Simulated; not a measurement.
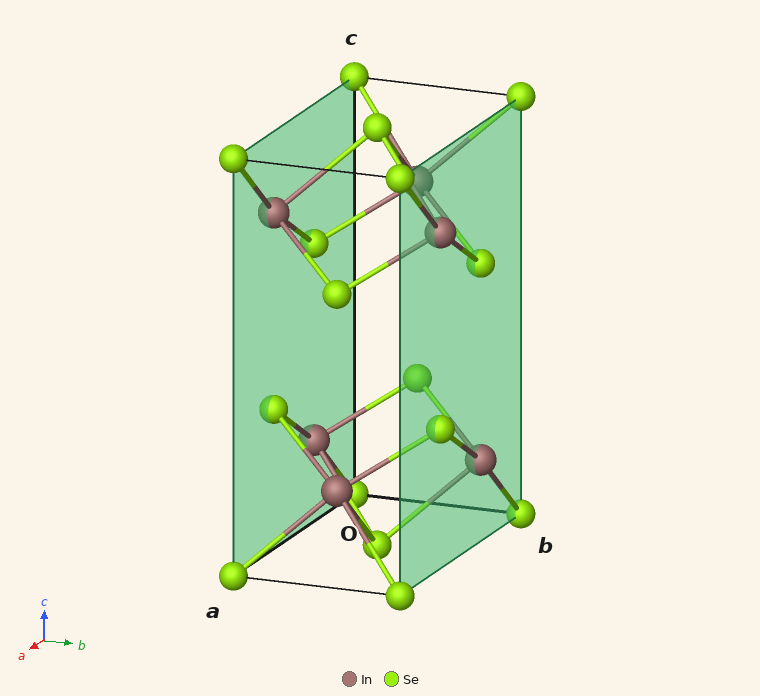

For In₂Se₃, the end point of a relaxation with the program, DFT, r2SCAN+rVV10, plane waves, PAW: every member of one family of equally spaced planes, hx + ky + lz = a whole number, that cuts the unit cell is shaded (one member passes through the origin O). The drawing is computed from the coordinates (standard cell, symmetry found to 0.002 Å).

a = 6.855 Å, b = 3.958 Å, c = 9.538 Å, α = 90.00°, β = 90.01°, γ = 90.00°.

What are the Miller indices?

(0 1 0); the opposite sign names the same planes. The member next to the origin meets the axes a never, b at 1, c never.

What is the spacing?

d = 3.958 Å.

Which atoms of the cell lie in these planes (within 0.03 Å)?

2 of the 4 In, 3 of the 6 Se.

The r2SCAN+rVV10 relaxation behind this (5 atoms in its input) took 3.6 min of wall time on 2 threads of AMD EPYC 7R13 (Zen 3), with a peak memory of 1.3 GiB. The host was shared, and the program was a development build.
